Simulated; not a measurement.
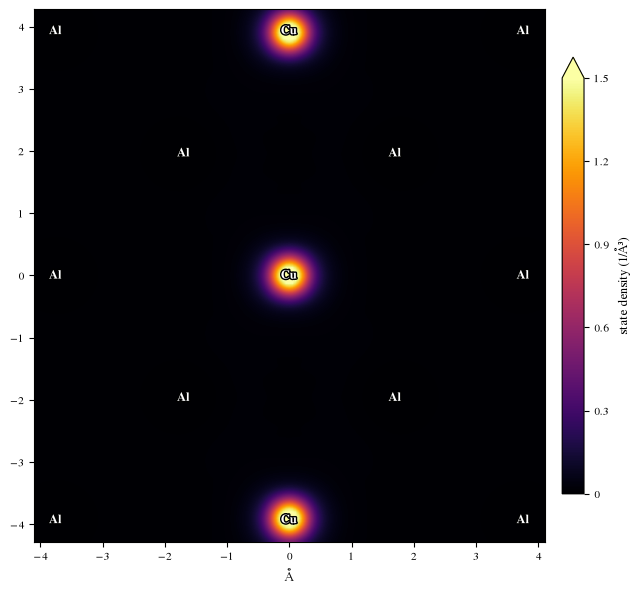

The picture shows: Al3Cu. Density of the Kohn–Sham states from −7.5 to −3.8 eV about the Fermi level (the middle third of the occupied valence band), scaled to one electron a cell: a map on the (11̄0) plane of the conventional cell.

Space group P4/mmm; the calculation finds a residual pressure of about 4 GPa at this fixed cell. The cell comes from a database of computed structures, not from a measurement.

Computed with an electronic-structure code, DFT PBE, scalar-relativistic, plane waves, PAW.

The plotted fields are those of the smooth pseudo-waves, so they aren't physical inside the PAW spheres.

Input

```
crystal:
  lattice:
    - [2.7784054294, 0.0, 0.0]
    - [0.0, 2.7784054294, 0.0]
    - [0.0, 0.0, 7.51340341]
  atoms:
    - { symbol: Al, position: [0.0, 0.0, 0.5] }
    - { symbol: Al, position: [0.5, 0.5, 0.22611551] }
    - { symbol: Al, position: [0.5, 0.5, 0.77388449] }
    - { symbol: Cu, position: [0.0, 0.0, 0.0] }
basis:
  ecutwfc: 500
  fft_grid_basis: typed
kpoints:
  mp_grid: { grid: [12, 12, 6] }
hamiltonian:
  xc: pbe
  pseudopotentials: { kind: paw }
scf:
  occupations: { method: gaussian, width: 0.05 }
  n_extra_bands: 6
output:
  forces: true
  stress: false
  eigenvalues: true
  bader: false
  write_density: false
  volumetric_format: npy
  band_densities:
    - { e_range: [-0.25, 0.25] }
    - { e_range: [-1.2, 0.0] }
    - { e_range: [-11.26, -7.5] }
    - { e_range: [-7.5, -3.75] }
  dos:
    e_range: [-30, 8]
    de: 0.02
    method: { smearing: { sigma: 0.03, scheme: gaussian } }
    projected: { site_lists: { Al: [Al], Cu: [Cu] } }
checkpoint:
  read: start.run
  write: ck
  compress: false
  write_wavefunctions: false
  write_every: 100000
```

Command:

```sh
dft run input.yaml --threads 2 --pin off --max-ram 4096MiB --backend cpu --events-out ev --progress --plain --runs-dir out
```

The picture shows the conventional cell (a = 2.78 Å, b = 2.78 Å, c = 7.51 Å, α = 90.00°, β = 90.00°, γ = 90.00°).

Question: What is the character of these states?

Answer: Projected on a minimal set of atomic orbitals (Löwdin), they are Cu 3d (55 %), Al 3p (30 %) and Al 3s (10 %). At the bottom of an sp band the diffuse p orbitals of such a set take a share of s-like charge between the atoms, so the p share there is overstated.
- In space (atomic cells sized by Bader volumes) the density divides as Cu about 65 % and Al about 35 %.
- Little of the density lies between the atoms' surroundings.

Timing: of two timed runs behind this (inputs of 4 atoms), the shorter took 2 s of wall time and the longer 13 s, on 2 threads of Intel Xeon 6975P-C (Granite Rapids). The hosts were shared with other jobs. The program was a development build.
